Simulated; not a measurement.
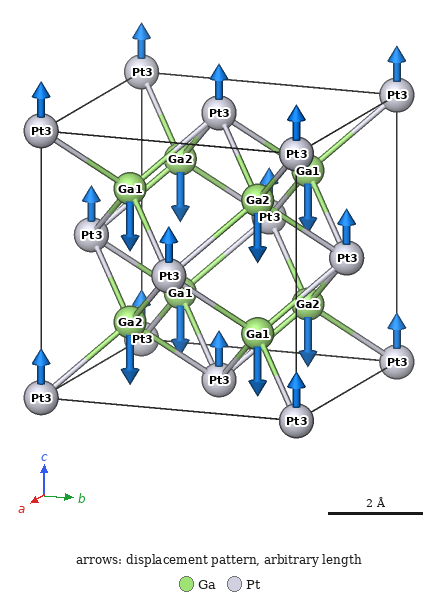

Normal modes of solid Ga2Pt, at the zone centre. The optical levels lie at 171 (×3), 174 (×3) cm⁻¹. One mode is drawn. The blue arrows are the displacements of the atoms (eigenvector over the root of the mass), of arbitrary overall length and sign. Style: ball-and-stick. Shown: the conventional cell (4 times the calculation's cell), slightly off an axis. Lengths and directions refer to the drawn axes.

Theory: DFT LDA, scalar-relativistic, plane waves, PAW. Settings: plane-wave cutoff 420 eV; k-point mesh 12 × 12 × 12; occupations fermi dirac; smearing width 0.15 eV; no spin polarisation.

The frequencies depend somewhat on the k-mesh and the smearing.

> Which of these frequencies is the drawn mode's?

The level at 171 cm⁻¹. This is the T₁u mode (triply degenerate; one member of the set is drawn), the lowest optical level, infrared-active by symmetry. The Ga sublattice moves against the Pt sublattice, along c; the kinetic energy is shared as Ga 58 %, Pt 42 %. In this calculation the crystal has no gap, so free carriers would screen its infrared response.

A run of the LDA phonon calculation behind this needed 79 s on one thread of Arm Neoverse V2, with a peak memory of 0.91 GiB. Command: `dft run input.yaml --threads 1 --pin off --max-ram 3072MiB --backend cpu --events-out ev --progress --plain --runs-dir out`. The host was shared, and the program was a development build.
